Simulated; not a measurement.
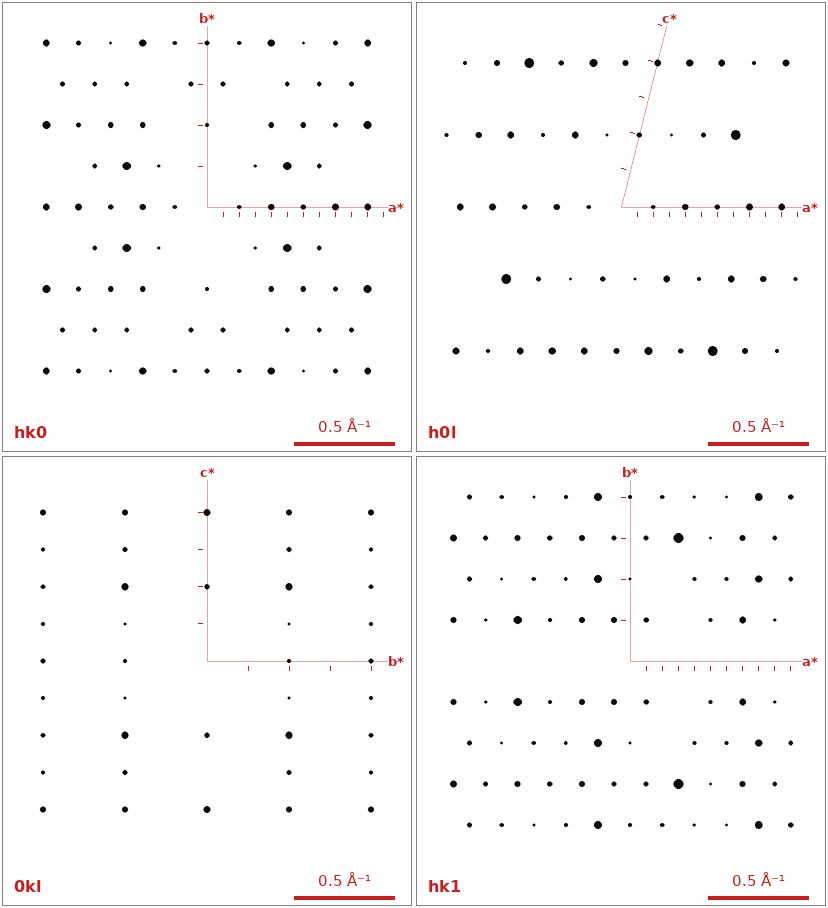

Simulated precession-type sections (neutrons; kinematic intensities, B = 0.5 Å²). The ticks mark integer indices of the conventional cell.

The compound is Ta2O5. Structure: the end point of a relaxation (final pressure about 1 GPa) with the program, DFT, PAW plane waves, r2scan.

What cell do the layers give?

Answer. a* = 0.081, b* = 0.206, c* = 0.187 Å⁻¹, β* = 75.7°; the cell is monoclinic with a = 12.79 Å, b = 4.85 Å, c = 5.53 Å, β = 104.26°.

List the systematic absences.

Answer. Reflections are present only under these conditions. hkl: h + k = 2n; hk0: h + k = 2n; h0l: h = 2n, l = 2n; 0kl: k = 2n; h00: h = 2n; 0k0: k = 2n; 00l: l = 2n. The lattice is C-centred (C). A few very weak reflections are below the display threshold.

Which space groups fit?

Answer. The intensities have Laue symmetry 2/m (the hk0 layer shows 2mm, hk1 shows m). With these conditions the candidates are Cc (No. 9), C2/c (No. 15). Diffraction geometry alone does not choose among them; the structure has C2/c.

Time and hardware: the run behind this (14 atoms in its input) needed 4.6 min of wall time on 2 threads of Arm Neoverse V1. Launch command: `dft run input.yaml --threads 2 --pin off --max-ram 3584MiB --backend cpu --events-out ev --progress --plain --runs-dir out`. The host was shared, and the program was a development build.
